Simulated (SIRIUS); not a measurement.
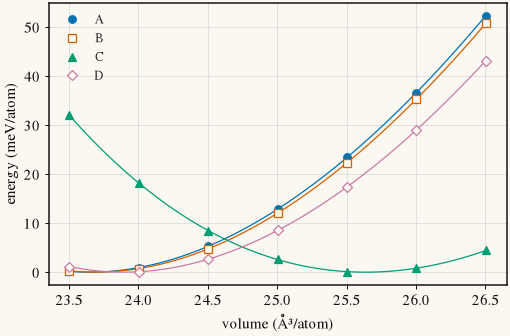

Plotted: energy against volume, with one curve for each functional, for Sc (space group P6_3/mmc). The labels are replaced by letters. In alphabetical order the cases are: AM05; PBEsol; RPBE; WC.

Computed with SIRIUS 7.12.0: all-electron LAPW DFT, no spin polarisation; energies at scaled volumes of the given cell, shape and fractions fixed, counted from the fit's minimum, third-order Birch-Murnaghan fit. All runs: no spin polarisation.

| setting | value |
| --- | --- |
| k mesh | 9×9×5 |
| occupations | Fermi–Dirac |
| smearing width | 0.05 eV |
| potentials | all electron FP LAPW |

**Which letter stands for which functional?**

A: WC; B: PBEsol; C: RPBE; D: AM05.

Note: the atomic fractions, and in a volume scan the shape, are frozen while scaling, which makes layered, chain and framework solids too stiff.

Cost: 4 timed runs behind this (inputs of 2 atoms) needed 4.7 to 5.2 min of wall time each, on one thread of Arm Neoverse V1. Among them: PBEsol equation of state, 4.7 min; RPBE equation of state, 5.2 min. Each time covers all that its run computed. The hosts were shared with other jobs.
